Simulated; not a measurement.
System: Sr$_{3}$SnO.

Input

```
crystal:
  lattice:
    - [5.1873761476, 0.0, 0.0]
    - [0.0, 5.1873761476, 0.0]
    - [0.0, 0.0, 5.1873761476]
  atoms:
    - { symbol: Sn, position: [0.0, 0.0, 0.0] }
    - { symbol: Sr, position: [0.5, 0.5, 0.0] }
    - { symbol: Sr, position: [0.5, 0.0, 0.5] }
    - { symbol: Sr, position: [0.0, 0.5, 0.5] }
    - { symbol: O, position: [0.5, 0.5, 0.5] }
hamiltonian:
  xc: pbesol
  pseudopotentials: { kind: paw }
  dispersion: d3bj
kpoints:
  mp_grid: { grid: [5, 5, 5] }
scf:
  occupations: { method: fermi_dirac, width: 0.05 }
output:
  forces: true
  stress: true
  eigenvalues: true
  write_density: true
  write_potential: true
  elf: true
  volumetric_format: npy
```

Launched as:

```sh
dft run input.yaml --threads 2 --pin off --max-ram 5120MiB --backend cpu --events-out ev --progress --plain --runs-dir out
```

Below, planes, directions and counts refer to the conventional cell (a = 5.19 Å, b = 5.19 Å, c = 5.19 Å, α = 90.00°, β = 90.00°, γ = 90.00°).

Space group Pm-3m; computed pressure about −4 GPa in this cell.

All numbers below come from Kohn-Sham DFT of a periodic cell, PBEsol with D3(BJ), built-in PAW.

Predict the valence pseudo-density and electron localisation function between the atoms.

Sr–O (2.59 Å): ρ at the midpoint is about 0.22 e/Å³; the ELF is about 0.10 at the midpoint: no shared electron pair shows on this line.
Sr–Sn (3.67 Å): ρ at the midpoint is about 0.1 e/Å³; the ELF peaks at about 0.60 in the valence shell of Sn, 1.6 Å from its nucleus, and drops to about 0.10 between the two atoms.

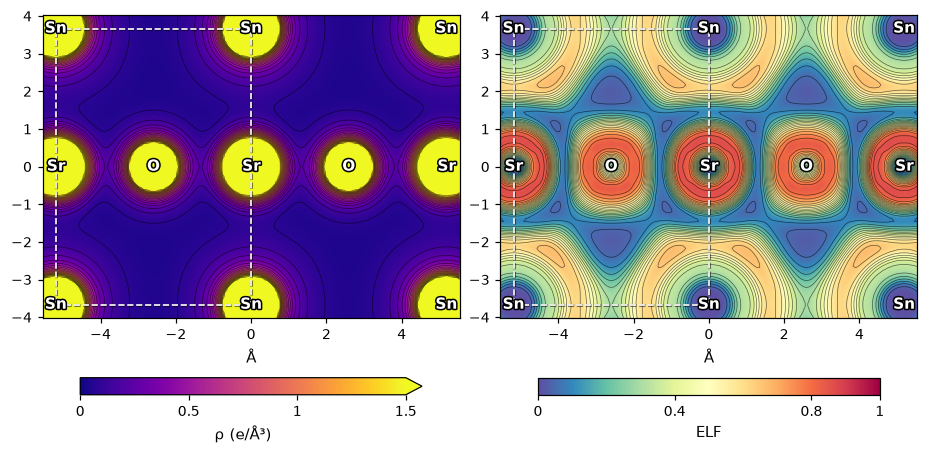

Computed valence pseudo-density and electron localisation function on the (011) plane of the conventional cell, in this order. 

The PBEsol+D3(BJ) single point behind this (5 atoms in its input) needed 1.9 s of wall time on 2 threads of Arm Neoverse V2, with a peak memory of 0.39 GiB. The host was shared with other jobs. The program was a development build.
